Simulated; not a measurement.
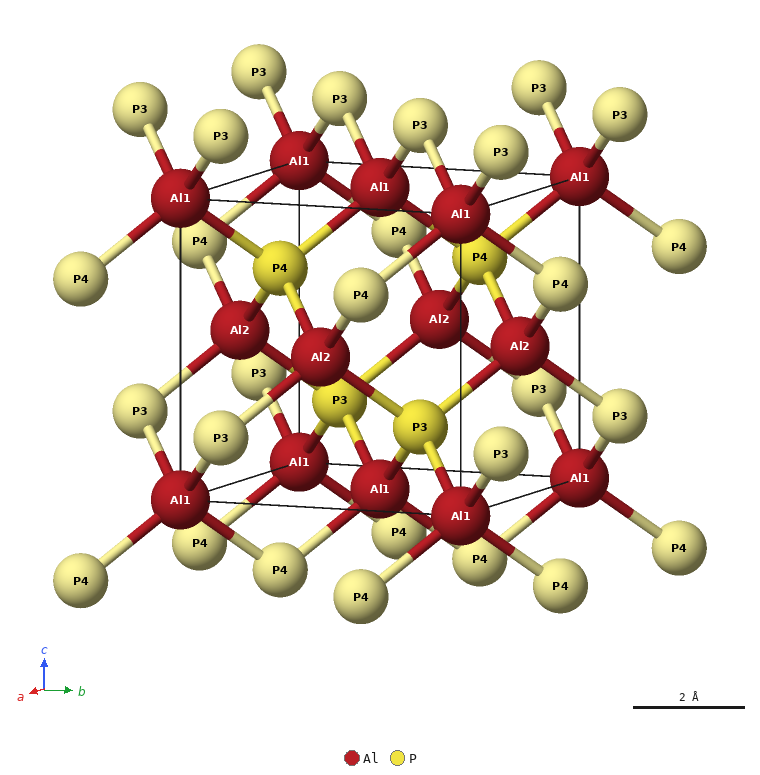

Figure 1. The structure as given in the input (ball-and-stick view of the cell 2 times as large as that of the calculation, set on its symmetry axes, seen slightly off an axis; neighbours outside the cell are drawn fainter; atoms are numbered from 1 in the order of the input). Near neighbours in the crystal (not all of them lie inside the picture): Al has 4 P at 2.38 Å; P has 4 Al at 2.38 Å.

# Two runs on AlP

System: AlP (F-43m, 4 atoms in the cell).
Method of run 1: DFT PBE, scalar-relativistic, plane waves, PAW, no spin polarisation.

The structure derives from a Materials Project entry. Text and figures count atoms from 1; the logs count them from 0 in places.

**Input, run 1**
```yaml
crystal:
  lattice:
    - [2.7536699404, 2.7536699404, 0.0]
    - [-2.7536699404, 2.7536699404, 0.0]
    - [0.0, 0.0, 5.5073398809]
  atoms:
    - { symbol: Al, position: [0.0, 0.0, 0.0] }
    - { symbol: Al, position: [0.5, 0.5, 0.5] }
    - { symbol: P, position: [0.5, 0.0, 0.25] }
    - { symbol: P, position: [0.0, 0.5, 0.75] }
basis:
  ecutwfc: 420
kpoints:
  mp_grid: { grid: [8, 8, 6] }
hamiltonian:
  xc: pbe
scf:
  occupations: { method: gaussian, width: 0.02 }
output:
  forces: true
  stress: true
  eigenvalues: true
```

Launched with:
```bash
dft run input.yaml --threads 1 --pin off --max-ram 2560MiB --backend cpu --events-out ev --progress --plain --runs-dir out
```

Hardware: 1 thread of Intel Xeon (Emerald Rapids), 32 GiB of memory available, shared host.

**Output, shortened to warnings, some set-up lines, iterations and results (run 1)**
```
Basis set: ecut = 420 eV, 1659 PW (Γ), exchange–correlation on 54×54×80 points (8 copies of the dense FFT grid, shifted against one another)
Symmetry: 16 space group operations
k-points: 60 of 384 (time reversal used)
Initial density: superposition of atomic densities (neutral atoms: chi_scale 0, normalization atom), corrected by the library's trained network
[...]
SCF iter   1: F=—  HF=-2588.888574 eV  |F-HF|=—  |Δ(HF+E_count)|=         —  Δρ=1.41e-3  dr2=2.94e-3  ethr=1.77e-3  ⟨swp⟩=7.9  Hψ=5958  notcnv=0
SCF iter   2: F=—  HF=-2588.887720 eV  |F-HF|=—  |Δ(HF+E_count)|=   8.54e-4  Δρ=4.33e-4  dr2=1.22e-4  ethr=1.84e-5  ⟨swp⟩=2.9  Hψ=2026  notcnv=0
SCF iter   3: F=—  HF=-2588.887805 eV  |F-HF|=—  |Δ(HF+E_count)|=   8.55e-5  Δρ=1.94e-4  dr2=2.51e-5  ethr=7.62e-7  ⟨swp⟩=2.5  Hψ=1175  notcnv=0
SCF iter   4: F=—  HF=-2588.887848 eV  |F-HF|=—  |Δ(HF+E_count)|=   4.23e-5  Δρ=1.44e-5  dr2=1.10e-7  ethr=1.57e-7  ⟨swp⟩=2.8  Hψ=1302  notcnv=0
SCF iter   5: F=-2588.887848 eV  HF=-2588.887848 eV  |F-HF|=2.00e-9  |Δ(HF+E_count)|=   2.12e-7  Δρ=1.75e-6  dr2=2.03e-9  ethr=6.89e-10  ⟨swp⟩=2.1  Hψ=1218  notcnv=0
SCF iter   6: F=-2588.887848 eV  HF=-2588.887848 eV  |F-HF|=0.00e0  |Δ(HF+E_count)|=   2.63e-9  Δρ=1.38e-7  dr2=1.73e-11  ethr=1.27e-11  ⟨swp⟩=3.0  Hψ=3530  notcnv=0
SCF 1 converged in 6 iterations: F = -2588.887848 eV  dr2 = 1.73e-11
SCF converged after 6 iterations
Free energy (F): -2588.887848 eV
Harris-Foulkes:  -2588.887848 eV  (|F-HF|=0.00e0)
Internal energy: -2588.887848 eV  (E = F + TS)
E sigma→0 (E₀):  -2588.887848 eV
Fermi energy:    5.613901 eV
--- Per-component energies (eV) ---
  E_band       = 6.706379
  E_kinetic    = 186.226246
  E_local      = -168.223175  (includes V_loc(G=0)·N_el)
  E_nonlocal   = 88.866523
  E_hartree    = 50.915125
  E_xc         = -202.512335
  E_vxc        = -179.387356  (∫ρ·V_xc dr)
  E_paw        = -2073.675195  (= ΣΔE_a)
  E_vpaw       = -22.606115  (= ΣTr[D̂ρ^β])
  E_aug_tail   = 0.000002  (compensation charges beyond the density's cutoff)
  E_ewald      = -470.485039
  E_smearing   = -0.000000  (= −TS)
  E_closure    = 0.000000  (closes the sum)
  Σ components = -2588.887848   (vs F -2588.887848, Δ=0.00e0)
--- Forces (eV/Å), atoms counted from 1 ---
  atom   1  Al     0.00000000    -0.00000000    -0.00000000
  atom   2  Al     0.00000000    -0.00000000    -0.00000000
  atom   3  P     -0.00000000     0.00000000     0.00000000
  atom   4  P     -0.00000000     0.00000000     0.00000000
  max |Σ_I F_I| component: 6.33e-17 eV/Å
--- Stress (GPa, compression-positive) ---
        0.021583       0.000000      -0.000000
        0.000000       0.021583       0.000000
       -0.000000       0.000000       0.008325
  P = ⅓ Tr σ = 0.0172 GPa (0.172 kbar)
```

For run 2 the input was changed thus:
```diff
-    - [2.7536699404, 2.7536699404, 0.0]
-    - [-2.7536699404, 2.7536699404, 0.0]
-    - [0.0, 0.0, 5.5073398809]
+    - [2.6710598422, 2.6710598422, 0.0]
+    - [-2.6710598422, 2.6710598422, 0.0]
+    - [0.0, 0.0, 5.6637556105]
+  mixing: { preconditioner: kerker }
+  initial_density: { chi_scale: 0.1 }
```

What does this change do to the results?

With the same functional and potentials, run 2 lies 16.0 meV per atom higher. The gap on the mesh goes from 1.63 to 1.37 eV. The pressure goes from 0.02 to 2.81 GPa. The volume per atom goes from 20.88 to 20.20 Å³. The SCF takes 7 iterations against 6. The plane waves at Γ go from 1659 to 1555. The two runs start from different initial densities, which also moves the count.

**Output, shortened to warnings, some set-up lines, iterations and results (run 2)**
```
Basis set: ecut = 420 eV, 1555 PW (Γ), exchange–correlation on 54×54×80 points (8 copies of the dense FFT grid, shifted against one another)
Symmetry: 16 space group operations
k-points: 60 of 384 (time reversal used)
Initial density: superposition of atomic densities (chi_scale 0.1, normalization cell, long waves kept (reshape's long-wave potential 0.00 eV rms))
[...]
SCF iter   1: F=—  HF=-2589.375320 eV  |F-HF|=—  |Δ(HF+E_count)|=         —  Δρ=4.51e-2  dr2=2.13e0  ethr=3.10e-3  ⟨swp⟩=7.5  Hψ=5795  notcnv=0
SCF iter   2: F=—  HF=-2588.973472 eV  |F-HF|=—  |Δ(HF+E_count)|=   4.02e-1  Δρ=2.65e-2  dr2=6.89e-1  ethr=3.10e-3  ⟨swp⟩=3.0  Hψ=1888  notcnv=0
SCF iter   3: F=—  HF=-2588.815163 eV  |F-HF|=—  |Δ(HF+E_count)|=   1.58e-1  Δρ=3.88e-3  dr2=1.65e-2  ethr=3.10e-3  ⟨swp⟩=2.8  Hψ=1410  notcnv=0
SCF iter   4: F=—  HF=-2588.822181 eV  |F-HF|=—  |Δ(HF+E_count)|=   7.02e-3  Δρ=1.14e-3  dr2=1.51e-3  ethr=1.03e-4  ⟨swp⟩=3.3  Hψ=1622  notcnv=0
SCF iter   5: F=—  HF=-2588.823933 eV  |F-HF|=—  |Δ(HF+E_count)|=   1.75e-3  Δρ=1.97e-4  dr2=2.81e-5  ethr=9.42e-6  ⟨swp⟩=2.0  Hψ=1403  notcnv=0
SCF iter   6: F=—  HF=-2588.823992 eV  |F-HF|=—  |Δ(HF+E_count)|=   5.87e-5  Δρ=3.26e-5  dr2=1.02e-6  ethr=1.75e-7  ⟨swp⟩=2.2  Hψ=1195  notcnv=0
SCF iter   7: F=-2588.823992 eV  HF=-2588.823992 eV  |F-HF|=5.93e-8  |Δ(HF+E_count)|=   5.86e-7  Δρ=6.85e-6  dr2=6.15e-8  ethr=6.25e-10  ⟨swp⟩=7.6  Hψ=4278  notcnv=0
SCF 1 converged in 7 iterations: F = -2588.823992 eV  dr2 = 6.15e-8
SCF converged after 7 iterations
Free energy (F): -2588.823992 eV
Harris-Foulkes:  -2588.823992 eV  (|F-HF|=5.93e-8)
Internal energy: -2588.823992 eV  (E = F + TS)
E sigma→0 (E₀):  -2588.823992 eV
Fermi energy:    5.906363 eV
--- Per-component energies (eV) ---
  E_band       = 10.623914
  E_kinetic    = 188.251634
  E_local      = -162.933245  (includes V_loc(G=0)·N_el)
  E_nonlocal   = 89.429695
  E_hartree    = 49.567672
  E_xc         = -203.348699
  E_vxc        = -180.471509  (∫ρ·V_xc dr)
  E_paw        = -2073.897077  (= ΣΔE_a)
  E_vpaw       = -22.789253  (= ΣTr[D̂ρ^β])
  E_aug_tail   = 0.000002  (compensation charges beyond the density's cutoff)
  E_ewald      = -475.893974
  E_smearing   = -0.000000  (= −TS)
  E_closure    = -0.000000  (closes the sum)
  Σ components = -2588.823992   (vs F -2588.823992, Δ=0.00e0)
--- Forces (eV/Å), atoms counted from 1 ---
  atom   1  Al    -0.00000000    -0.00000000     0.00000000
  atom   2  Al    -0.00000000    -0.00000000     0.00000000
  atom   3  P      0.00000000    -0.00000000     0.00000000
  atom   4  P      0.00000000    -0.00000000     0.00000000
  max |Σ_I F_I| component: 6.94e-17 eV/Å
--- Stress (GPa, compression-positive) ---
        4.201333       0.000000      -0.000000
        0.000000       4.201333      -0.000000
       -0.000000      -0.000000       0.012529
  P = ⅓ Tr σ = 2.8051 GPa (28.051 kbar)
```

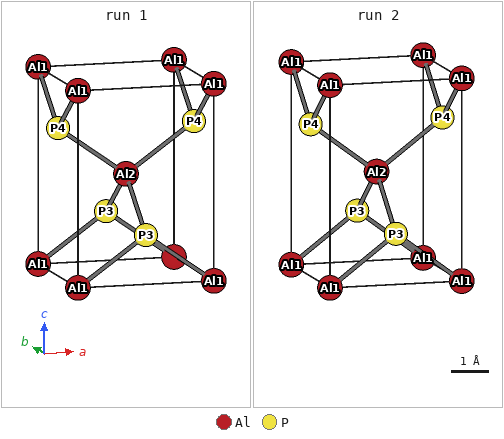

Figure 2. The two input geometries at one scale (ball-and-stick view of the cell of the calculation, seen slightly off an axis). The atoms keep their places relative to the cell (all moves are under 0.005 Å). The drawn cell changes as follows: a = b 3.894 → 3.777 Å (−3.0 %), c 5.507 → 5.664 Å (+2.8 %); the volume changes by −3.2 %. Among the contacts that change: Al1–P3 2.385 → 2.361 Å.

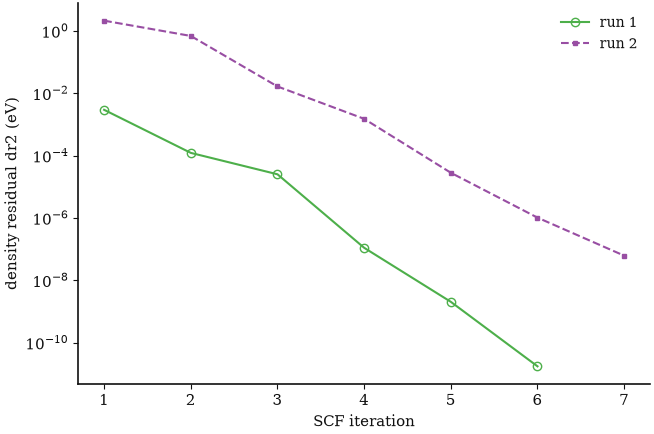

Figure 3. Convergence of the two runs: density residual dr2 against the SCF iteration. Run 1 takes 6 iterations in all, and run 2 takes 7.

**The two runs side by side**

```csv
quantity,run 1,run 2
outcome,converged,converged
free energy per atom (eV),−647.2220,−647.2060
gap on the mesh (eV),1.63,1.37
pressure (GPa),0.02,2.81
volume per atom (Å³),20.88,20.20
largest force (eV/Å),0.000,0.000
SCF iterations,6,7
irreducible k-points,60,60
plane waves at Γ,1659,1555
wall time (shared host),3.8 s,2.9 s
```
